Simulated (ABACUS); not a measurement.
## Fe: geometry relaxation (part 3 of 3)

The same run, continued: Fe (P6₃/mmc, 2 atoms in the cell); Kohn-Sham DFT of a periodic cell, PBEsol, SPMS ONCV 1.0 PBE, spin-polarised (ABACUS 3.10.1); cutoff 1224.51 eV, 10×10×6 k-mesh, fermi-dirac of 0.05 eV, collinear spins. The structure derives from a Materials Project entry.

Geometry of the input (Å; fractional positions):
```
2.4342  0.0000  0.0000
-1.2171  2.1080  0.0000
0.0000  0.0000  3.8419
Fe 0.6667  0.3333  0.7500
Fe 0.3333  0.6667  0.2500
```

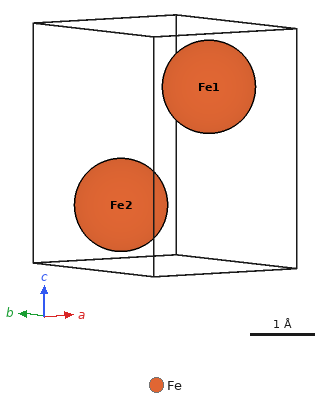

**Figure 1.** The geometry at step 2 of the log (spheres-only view of the cell of the calculation, seen at an oblique angle; atoms are numbered from 1 in the order of the input).

Output, continued
```
 -------------------------------------------

[... set-up of the moved cell ...]

 PW ALGORITHM --------------- ION=   3  ELEC=   1--------------------------------
 Notice: Threshold on eigenvalues was too large.
 hsover_error=0.320000 > DRHO=0.000667
 Origin diag ethr = 0.010000
 New diag ethr = 0.000002
          total magnetism (Bohr mag/cell) = -0.010049
       absolute magnetism (Bohr mag/cell) = 0.026651
                        nelec for spin up = 15.994976
                      nelec for spin down = 16.005024

 Density error is 0.000655933054
                          Error Threshold = 0.000002085724
----------------------------------------------------------
     Energy           Rydberg                 eV
----------------------------------------------------------
 E_KohnSham     -467.8976205689      -6366.0737203792
 E_Harris       -467.7366721902      -6363.8839053448
 E_Fermi        1.7540697985         23.8653439490
----------------------------------------------------------

[... 4 further cycles ...]
 PW ALGORITHM --------------- ION=   3  ELEC=   6--------------------------------
          total magnetism (Bohr mag/cell) = -0.000102967076
       absolute magnetism (Bohr mag/cell) = 0.000130955991
                        nelec for spin up = 15.999948516462
                      nelec for spin down = 16.000051483538

 Density error is 0.000000006051
                          Error Threshold = 0.000000000307
----------------------------------------------------------
     Energy           Rydberg                 eV
----------------------------------------------------------
 E_KohnSham     -467.8977976774      -6366.0761300643
 E_KS(sigma->0) -467.8969448768      -6366.0645271169
 E_Harris       -467.8974300996      -6366.0711289110
 E_band         -19.6448720552       -267.2821964319
 E_one_elec     -125.3341366132      -1705.2584118501
 E_Hartree      85.4199497141        1162.1980389854
 E_xc           -61.7122486651       -839.6382182389
 E_Ewald        -366.2696565120      -4983.3543330659
 E_entropy(-TS) -0.0017056012        -0.0232058948
 E_descf        0.0000000000         0.0000000000
 E_exx          0.0000000000         0.0000000000
 E_Fermi        1.7563949735         23.8969795781
----------------------------------------------------------

 charge density convergence is achieved
 final etot is -6366.07613006430 eV
 EFERMI = 23.89697957814 eV

 STATE ENERGY(eV) AND OCCUPATIONS    NSPIN == 2
SPIN UP :
[... levels at 28 further k points ...]

------------------------------------------------------------------------------------------
 TOTAL-FORCE (eV/Angstrom)
------------------------------------------------------------------------------------------
                       Fe1         0.0000000000         0.0000000000         0.0000000000
                       Fe2         0.0000000000         0.0000000000         0.0000000000
------------------------------------------------------------------------------------------

----------------------------------------------------------------
 TOTAL-STRESS (KBAR)
----------------------------------------------------------------
         3.3167251679         0.0000000000         0.0000000000
         0.0000000000         3.3167251677        -0.0000000000
         0.0000000000         0.0000000000        -4.0408111750
----------------------------------------------------------------
 TOTAL-PRESSURE: 0.864213 KBAR

 Largest gradient in force is 0.000000 eV/A.
 Threshold is 0.020000 eV/A.

 Largest gradient in stress is 4.040811 kbar.
 Threshold is 1.000000 kbar.

 Relaxation is not converged yet!
DIRECT COORDINATES
    atom                   x                   y                   z     mag                  vx                  vy                  vz
taud_Fe1            0.6666666667        0.3333333333        0.7500000000  3.0000        0.0000000000        0.0000000000        0.0000000000
taud_Fe2            0.3333333333        0.6666666667        0.2500000000  3.0000        0.0000000000        0.0000000000        0.0000000000

                          Volume (Bohr^3) = 131.587924
                             Volume (A^3) = 19.499295

 Lattice vectors: (Cartesian coordinate: in unit of a_0)
            +2.428383           -0.000000           -0.000000
            -1.214191           +2.103041           -0.000000
            +0.000000           +0.000000           +3.818163
 Reciprocal vectors: (Cartesian coordinate: in unit of 2 pi/a_0)
            +0.411797           +0.237751           -0.000000
            +0.000000           +0.475502           -0.000000
            +0.000000           +0.000000           +0.261906

 -------------------------------------------
 STEP OF RELAXATION : 4
 -------------------------------------------

[... set-up of the moved cell ...]

 PW ALGORITHM --------------- ION=   4  ELEC=   1--------------------------------
 Notice: Threshold on eigenvalues was too large.
 hsover_error=0.320000 > DRHO=0.000106
 Origin diag ethr = 0.010000
 New diag ethr = 0.000000
          total magnetism (Bohr mag/cell) = 0.003419
       absolute magnetism (Bohr mag/cell) = 0.011429
                        nelec for spin up = 16.001709
                      nelec for spin down = 15.998291

 Density error is 0.000103636062
                          Error Threshold = 0.000000332448
----------------------------------------------------------
     Energy           Rydberg                 eV
----------------------------------------------------------
 E_KohnSham     -467.8977716734      -6366.0757762611
 E_Harris       -467.9600134606      -6366.9226192214
 E_Fermi        1.7565154903         23.8986192934
----------------------------------------------------------

[... 4 further cycles ...]
 PW ALGORITHM --------------- ION=   4  ELEC=   6--------------------------------
          total magnetism (Bohr mag/cell) = 0.000022244955
       absolute magnetism (Bohr mag/cell) = 0.000033521245
                        nelec for spin up = 16.000011122477
                      nelec for spin down = 15.999988877523

 Density error is 0.000000001155
                          Error Threshold = 0.000000000048
----------------------------------------------------------
     Energy           Rydberg                 eV
----------------------------------------------------------
 E_KohnSham     -467.8978003372      -6366.0761662529
 E_KS(sigma->0) -467.8969539636      -6366.0646507480
 E_Harris       -467.8978777652      -6366.0772197139
 E_band         -19.6675090421       -267.5901884394
 E_one_elec     -125.4152144980      -1706.3615330653
 E_Hartree      85.4483925180        1162.5850231849
 E_xc           -61.7115425406       -839.6286109213
 E_Ewald        -366.2177430692      -4982.6480144416
 E_entropy(-TS) -0.0016927474        -0.0230310097
 E_descf        0.0000000000         0.0000000000
 E_exx          0.0000000000         0.0000000000
 E_Fermi        1.7556190242         23.8864222461
----------------------------------------------------------

 charge density convergence is achieved
 final etot is -6366.07616625289 eV
 EFERMI = 23.88642224612 eV

 STATE ENERGY(eV) AND OCCUPATIONS    NSPIN == 2
SPIN UP :
[... levels at 28 further k points ...]

------------------------------------------------------------------------------------------
 TOTAL-FORCE (eV/Angstrom)
------------------------------------------------------------------------------------------
                       Fe1         0.0000000000         0.0000000000         0.0000000000
                       Fe2         0.0000000000         0.0000000000         0.0000000000
------------------------------------------------------------------------------------------

----------------------------------------------------------------
 TOTAL-STRESS (KBAR)
----------------------------------------------------------------
        -1.6903095401        -0.0000000000        -0.0000000000
         0.0000000000        -1.6903095401         0.0000000000
         0.0000000000         0.0000000000         1.1403575116
----------------------------------------------------------------
 TOTAL-PRESSURE: -0.746754 KBAR

 Largest gradient in force is 0.000000 eV/A.
 Threshold is 0.020000 eV/A.

 Largest gradient in stress is 1.690310 kbar.
 Threshold is 1.000000 kbar.

 Relaxation is not converged yet!
DIRECT COORDINATES
    atom                   x                   y                   z     mag                  vx                  vy                  vz
taud_Fe1            0.6666666667        0.3333333333        0.7500000000  3.0000        0.0000000000        0.0000000000        0.0000000000
taud_Fe2            0.3333333333        0.6666666667        0.2500000000  3.0000        0.0000000000        0.0000000000        0.0000000000

                          Volume (Bohr^3) = 131.574256
                             Volume (A^3) = 19.497270

 Lattice vectors: (Cartesian coordinate: in unit of a_0)
            +2.427837           -0.000000           -0.000000
            -1.213919           +2.102569           -0.000000
            +0.000000           +0.000000           +3.819482
 Reciprocal vectors: (Cartesian coordinate: in unit of 2 pi/a_0)
            +0.411889           +0.237804           -0.000000
            +0.000000           +0.475609           -0.000000
            +0.000000           +0.000000           +0.261816

 -------------------------------------------
 STEP OF RELAXATION : 5
 -------------------------------------------

[... set-up of the moved cell ...]

 PW ALGORITHM --------------- ION=   5  ELEC=   1--------------------------------
 Notice: Threshold on eigenvalues was too large.
 hsover_error=0.320000 > DRHO=0.000002
 Origin diag ethr = 0.010000
 New diag ethr = 0.000000
          total magnetism (Bohr mag/cell) = 0.000762
       absolute magnetism (Bohr mag/cell) = 0.003626
                        nelec for spin up = 16.000381
                      nelec for spin down = 15.999619

 Density error is 0.000001642590
                          Error Threshold = 0.000000004891
----------------------------------------------------------
     Energy           Rydberg                 eV
----------------------------------------------------------
 E_KohnSham     -467.8978002494      -6366.0761650573
 E_Harris       -467.8996661002      -6366.1015512606
 E_Fermi        1.7558633448         23.8897463990
----------------------------------------------------------

[... 3 further cycles ...]
 PW ALGORITHM --------------- ION=   5  ELEC=   5--------------------------------
          total magnetism (Bohr mag/cell) = 0.000029778693
       absolute magnetism (Bohr mag/cell) = 0.000033386639
                        nelec for spin up = 16.000014889347
                      nelec for spin down = 15.999985110653

 Density error is 0.000000000305
                          Error Threshold = 0.000000000040
----------------------------------------------------------
     Energy           Rydberg                 eV
----------------------------------------------------------
 E_KohnSham     -467.8978008363      -6366.0761730431
 E_KS(sigma->0) -467.8969526148      -6366.0646323975
 E_Harris       -467.8977967994      -6366.0761181179
 E_band         -19.6610397636       -267.5021693895
 E_one_elec     -125.3920060429      -1706.0457658336
 E_Hartree      85.4402124639        1162.4737278390
 E_xc           -61.7117361201       -839.6312447062
 E_Ewald        -366.2325746942      -4982.8498090511
 E_entropy(-TS) -0.0016964430        -0.0230812911
 E_descf        0.0000000000         0.0000000000
 E_exx          0.0000000000         0.0000000000
 E_Fermi        1.7558409929         23.8894422857
----------------------------------------------------------

 charge density convergence is achieved
 final etot is -6366.07617304306 eV
 EFERMI = 23.88944228568 eV

 STATE ENERGY(eV) AND OCCUPATIONS    NSPIN == 2
SPIN UP :
 1/14 kpoint (Cartesian) = 0.00000 0.00000 0.00000 (1899 pws)
       1     -63.465895       0.001667
       2     -63.300351       0.001667
       3     -29.840621       0.001667
       4     -29.199743       0.001667
       5     -29.199743       0.001667
       6     -29.084149       0.001667
       7     -29.084149       0.001667
       8     -29.067009       0.001667
       9      14.538415       0.001667
      10      18.558016       0.001667
      11      22.078527       0.001667
      12      22.078527       0.001667
      13      22.248777       0.001667
      14      22.596382       0.001667
      15      22.596382       0.001667
      16      22.944935       0.001667
      17      22.944935       0.001667
      18      24.365687       0.000000
      19      24.668863       0.000000
      20      24.668863       0.000000
      21      33.137047       0.000000
      22      45.772907       0.000000
      23      49.561467       0.000000

 2/14 kpoint (Cartesian) = -0.04119 0.02378 0.00000 (1878 pws)
       1     -63.454529       0.010000
       2     -63.296183       0.010000
       3     -29.817296       0.010000
       4     -29.245517       0.010000
       5     -29.215361       0.010000
       6     -29.131828       0.010000
       7     -29.090380       0.010000
       8     -29.077690       0.010000
       9      14.920782       0.010000
      10      18.804253       0.010000
      11      21.674559       0.010000
      12      22.301725       0.010000
      13      22.460499       0.010000
      14      22.523566       0.010000
      15      22.598779       0.010000
      16      22.790928       0.010000
      17      22.793707       0.010000
      18      23.127597       0.010000
      19      24.742195       0.000000
      20      26.541904       0.000000
      21      33.149357       0.000000
      22      44.325881       0.000000
      23      47.196122       0.000000

 3/14 kpoint (Cartesian) = -0.08238 0.04756 0.00000 (1896 pws)
       1     -63.423833       0.010000
       2     -63.286130       0.010000
       3     -29.752069       0.010000
       4     -29.366439       0.010000
       5     -29.254731       0.010000
       6     -29.253956       0.010000
       7     -29.109758       0.010000
       8     -29.108066       0.010000
       9      15.991411       0.010000
      10      19.342207       0.010000
      11      21.148189       0.010000
      12      21.247599       0.010000
      13      22.232576       0.010000
      14      22.450757       0.010000
      15      22.789988       0.010000
      16      22.918846       0.010000
      17      23.116702       0.010000
      18      23.322720       0.010000
      19      24.883314       0.000000
      20      28.825418       0.000000
      21      33.210605       0.000000
      22      40.309435       0.000000
      23      44.673952       0.000000

 4/14 kpoint (Cartesian) = -0.12357 0.07134 0.00000 (1912 pws)
       1     -63.383085       0.010000
       2     -63.276345       0.010000
       3     -29.658814       0.010000
       4     -29.517931       0.010000
       5     -29.399734       0.010000
       6     -29.301291       0.010000
       7     -29.161903       0.010000
       8     -29.131735       0.010000
       9      17.457408       0.010000
      10      19.514178       0.010000
      11      20.229498       0.010000
      12      20.967009       0.010000
      13      22.089568       0.010000
      14      22.250397       0.010000
      15      22.522284       0.010000
      16      23.756381       0.009347
      17      23.942469       0.002572
      18      24.039567       0.000473
      19      24.999110       0.000000
      20      31.297867       0.000000
      21      33.144807       0.000000
      22      36.496577       0.000000
      23      42.169026       0.000000

 5/14 kpoint (Cartesian) = -0.16476 0.09512 0.00000 (1928 pws)
       1     -63.345465       0.010000
       2     -63.272951       0.010000
       3     -29.641675       0.010000
       4     -29.562027       0.010000
       5     -29.514018       0.010000
       6     -29.337769       0.010000
       7     -29.225332       0.010000
       8     -29.151838       0.010000
       9      18.624381       0.010000
      10      19.245793       0.010000
      11      19.601042       0.010000
      12      21.281381       0.010000
      13      21.828738       0.010000
      14      22.321037       0.010000
      15      22.573375       0.010000
      16      24.483698       0.000000
      17      24.713243       0.000000
      18      25.064592       0.000000
      19      25.275419       0.000000
      20      31.104620       0.000000
      21      33.828981       0.000000
      22      35.582093       0.000000
      23      40.408824       0.000000

 6/14 kpoint (Cartesian) = 0.20594 0.35671 0.00000 (1922 pws)
       1     -63.328341       0.005000
       2     -63.274377       0.005000
       3     -29.689105       0.005000
       4     -29.556938       0.005000
       5     -29.512254       0.005000
       6     -29.351480       0.005000
       7     -29.262339       0.005000
       8     -29.159684       0.005000
       9      18.965749       0.005000
      10      19.096392       0.005000
      11      19.388932       0.005000
      12      21.613111       0.005000
      13      21.734607       0.005000
      14      22.246456       0.005000
      15      22.733037       0.005000
      16      24.760664       0.000000
      17      25.015524       0.000000
      18      25.084835       0.000000
      19      26.695318       0.000000
      20      28.911102       0.000000
      21      35.521930       0.000000
      22      36.205195       0.000000
      23      38.684211       0.000000

[... levels at 22 further k points ...]

------------------------------------------------------------------------------------------
 TOTAL-FORCE (eV/Angstrom)
------------------------------------------------------------------------------------------
                       Fe1         0.0000000000         0.0000000000         0.0000000000
                       Fe2         0.0000000000         0.0000000000         0.0000000000
------------------------------------------------------------------------------------------

----------------------------------------------------------------
 TOTAL-STRESS (KBAR)
----------------------------------------------------------------
        -0.2612870659        -0.0000000000         0.0000000000
         0.0000000000        -0.2612870659        -0.0000000000
         0.0000000000        -0.0000000000        -0.4407543803
----------------------------------------------------------------
 TOTAL-PRESSURE: -0.321110 KBAR

 Largest gradient in force is 0.000000 eV/A.
 Threshold is 0.020000 eV/A.

 Largest gradient in stress is 0.440754 kbar.
 Threshold is 1.000000 kbar.

 Relaxation is converged!

 --------------------------------------------
 !FINAL_ETOT_IS -6366.0761730430585885 eV
 --------------------------------------------
```

Trajectory as extended XYZ (Å, eV, eV/Å), 5 frames, from step=0 to step=4
```
2
Lattice="2.4342 0.0000 0.0000 -1.2171 2.1080 0.0000 0.0000 0.0000 3.8419" Properties=species:S:1:pos:R:3:forces:R:3 step=0 energy=-6366.07349 pressure_GPa=-3.58
Fe    1.2171    0.7027    2.8815    0.0000   0.0000   0.0000
Fe    0.0000    1.4054    0.9605    0.0000   0.0000   0.0000
2
Lattice="2.4117 -0.0000 0.0000 -1.2059 2.0886 0.0000 0.0000 0.0000 3.7860" Properties=species:S:1:pos:R:3:forces:R:3 step=1 energy=-6366.06626 pressure_GPa=7.50
Fe    1.2059    0.6962    2.8395    0.0000   0.0000   0.0000
Fe    0.0000    1.3924    0.9465    0.0000   0.0000   0.0000
2
Lattice="2.4265 -0.0000 0.0000 -1.2132 2.1014 0.0000 0.0000 0.0000 3.8228" Properties=species:S:1:pos:R:3:forces:R:3 step=2 energy=-6366.07613 pressure_GPa=0.09
Fe    1.2132    0.7005    2.8671    0.0000   0.0000   0.0000
Fe    0.0000    1.4009    0.9557    0.0000   0.0000   0.0000
2
Lattice="2.4284 -0.0000 -0.0000 -1.2142 2.1030 -0.0000 0.0000 0.0000 3.8182" Properties=species:S:1:pos:R:3:forces:R:3 step=3 energy=-6366.07617 pressure_GPa=-0.07
Fe    1.2142    0.7010    2.8636    0.0000   0.0000   0.0000
Fe    0.0000    1.4020    0.9545    0.0000   0.0000   0.0000
2
Lattice="2.4278 -0.0000 -0.0000 -1.2139 2.1026 -0.0000 0.0000 0.0000 3.8195" Properties=species:S:1:pos:R:3:forces:R:3 step=4 energy=-6366.07617 pressure_GPa=-0.03
Fe    1.2139    0.7009    2.8646    0.0000   0.0000   0.0000
Fe    0.0000    1.4017    0.9549    0.0000   0.0000   0.0000
```

Summary

| quantity | value |
| --- | --- |
| outcome | converged |
| space group (tolerance 0.01 Å) | P6₃/mmc (194) |
| electrons treated | 32 |
| free energy | −6366.0762 eV |
| Fermi energy | 23.889 eV |
| gap on the k-point mesh | none (metallic) |
| net moment of the cell | 0.00 μB |
| integrated absolute moment | 0.00 μB |
| pressure | −0.03 GPa |
| final volume | 19.50 Å³ |
| largest force (length of the vector) at the end | under 0.001 eV/Å |
| final cell | a = 2.428 Å, b = 2.428 Å, c = 3.819 Å, α = 90.00°, β = 90.00°, γ = 120.00° |
| hardware | 4 threads of Intel Xeon (Granite Rapids), 16 GiB of memory available, shared host |
